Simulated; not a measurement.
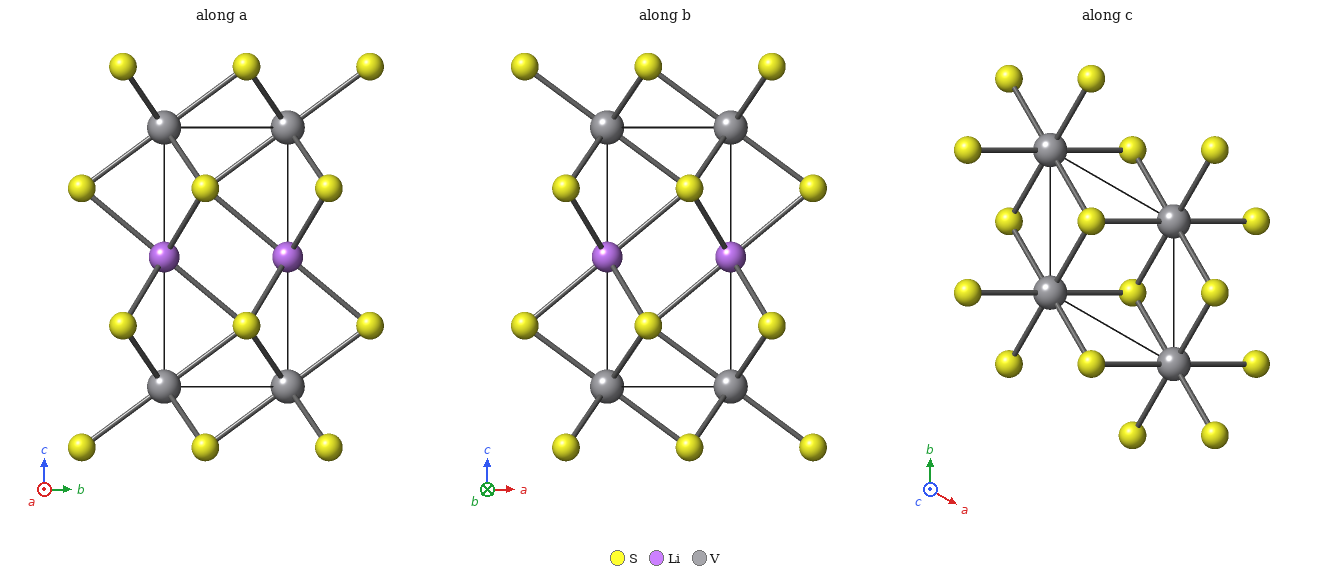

Ball-and-stick representation of a periodic structure, projected along the a axis, along the b axis and along the c axis. The edges of the conventional unit cell are marked. A few atoms beyond the faces are included.

Cell constants: a = 3.380 Å, b = 3.380 Å, c = 6.138 Å, α = 90.00°, β = 90.00°, γ = 120.00°.

The composition is LiVS₂.

### Identify the space group.

P-3m1 (No. 164), with S on 2d, Li on 1b and V on 1a.

### What is the coordination of V?

Each V has six S in an octahedral arrangement at about 2.4 Å.

### What is the coordination of S?

Three Li and three V in a distorted trigonal prismatic arrangement (about 2.5 Å to Li, 2.4 Å to V).

### How do the bonded atoms link up through the crystal?

With all bonds counted the structure is a three-dimensional framework. Leaving out the bonds to Li, what remains is VS2 layers parallel to (001).

The cell started as a structure as deposited in the Crystallography Open Database. Earlier steps of the study may have refined or changed the cell and positions. A calculation with the program used it as input.

At this level of theory the cell isn't at rest (compressed, at 10 GPa), so its distances can differ from those at equilibrium, the more so the softer the solid.

The run behind this (8 atoms in its input) took 71 s of wall time on 2 threads of Arm Neoverse N1, with a peak memory of 0.8 GiB. Launch command: `dft run input.yaml --threads 2 --pin off --max-ram 5120MiB --backend cpu --events-out ev --progress --plain --runs-dir out`. The host was shared, so the time is rough. The program was a development build.
